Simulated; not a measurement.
Here is a crystal structure:

```cif
data_structure
_symmetry_space_group_name_H-M 'P 1'
_symmetry_Int_Tables_number 1
_cell_length_a 3.7966
_cell_length_b 3.7966
_cell_length_c 9.8072
_cell_angle_alpha 90.000
_cell_angle_beta 90.000
_cell_angle_gamma 90.000
_cell_volume 141.36
loop_
_atom_site_label
_atom_site_type_symbol
_atom_site_fract_x
_atom_site_fract_y
_atom_site_fract_z
_atom_site_occupancy
Ti1 Ti 0.00000 0.00000 0.00000 1
Ti2 Ti 0.00000 0.50000 0.25000 1
O1 O 0.00000 0.50000 0.45441 1
O2 O 0.00000 0.00000 0.20441 1
O3 O 0.00000 0.50000 0.04559 1
O4 O 0.50000 0.50000 0.29559 1
Ti3 Ti 0.50000 0.50000 0.50000 1
Ti4 Ti 0.50000 0.00000 0.75000 1
O5 O 0.50000 0.00000 0.95441 1
O6 O 0.50000 0.50000 0.70441 1
O7 O 0.50000 0.00000 0.54559 1
O8 O 0.00000 0.00000 0.79559 1
```

### Say what kind of structure these coordinates give.

Composition: TiO2. It is body-centred tetragonal, space group I4_1/amd (No. 141). Its structure type: anatase. In the cell are 4 Ti, 8 O, which makes 4 formula units. Every Ti atom has six O at 1.95 to 2.00 Å as neighbours. About every O there are three Ti at 1.95 to 2.00 Å. Some metal-metal contacts may not be counted. The bonds build a three-dimensional framework.

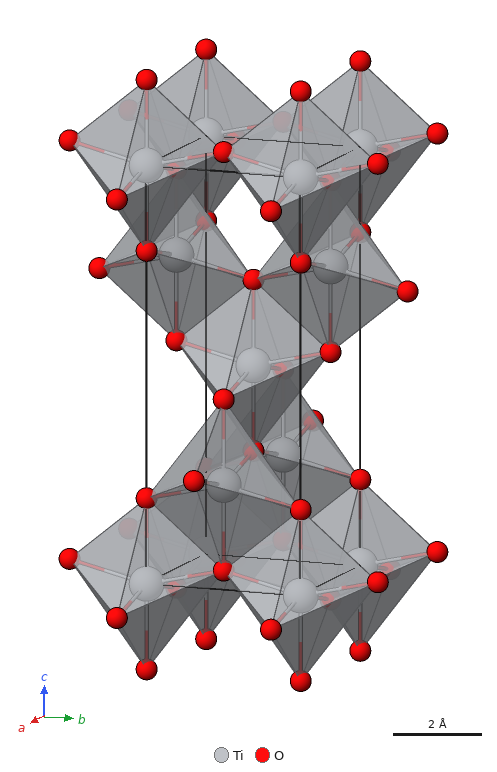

A polyhedral rendering, viewed slightly off an axis. Lines trace the edges of the conventional unit cell. A few atoms beyond the faces are included.

The structure comes from a structure listed in the Materials Project. Earlier steps of the study may have refined or changed the cell and positions. It was the input of a calculation with the program.

Cost: the run behind this (12 atoms in its input, 2 SCF iterations) took 2.9 min on one thread of Intel Xeon at 2.5 GHz (Skylake/Cascade Lake), with a peak memory of 1 GiB. Command: `dft run input.yaml --threads 1 --pin off --max-ram 2560MiB --backend cpu --events-out ev --progress --plain --runs-dir out`. The host was shared, and the program was a development build.
